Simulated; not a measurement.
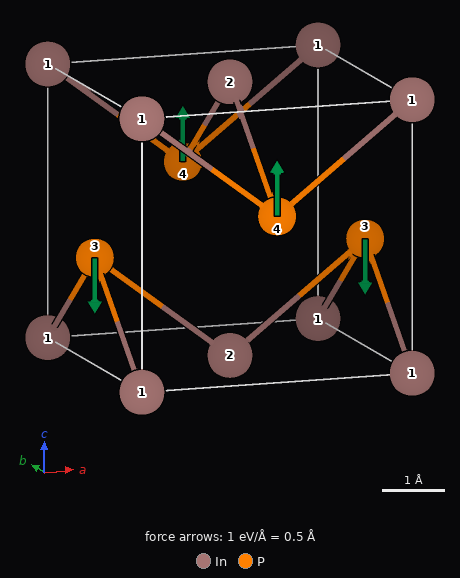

A changed version of a symmetric starting cell of InP (made from another compound by putting P in place of Bi), with the computed forces as green arrows. Besides, all lengths are scaled by +2.4 % (volume +7.4 %). A ball-and-stick model of the cell of the calculation, seen slightly off an axis.

Method: DFT r2SCAN, scalar-relativistic, plane waves, PAW. Set-up: plane-wave cutoff 500 eV; k-point mesh 10 × 10 × 10; occupations gaussian; smearing width 0.1 eV; no spin polarisation.

> Describe the distortion and the response.

The atoms keep their fractional coordinates. No relaxation follows. The starting cell wasn't computed here and needn't be at equilibrium, so the pressure needn't be due to the change alone. The pressure is −7.9 GPa (not all of it need come from the change, since the unchanged cell can be under pressure at this level too). The principal stresses (compression positive) are −10.7 GPa along c and −6.5 GPa across it. The largest forces, 1.9 eV/Å, act on P3 and P4; on P3 it points along −c. Among the bonded contacts that change: In–P 2.857 → 2.925 Å. The space group stays P4/nmm (No. 129).

The r2SCAN single point behind this (4 atoms in its input) needed 34 s of wall time on one thread of Arm Neoverse V2, with a peak memory of 0.73 GiB. Launch command: `dft run input.yaml --threads 1 --pin off --max-ram 2560MiB --backend cpu --events-out ev --progress --plain --runs-dir out`. The host was shared, so the time is rough. The program was a development build.
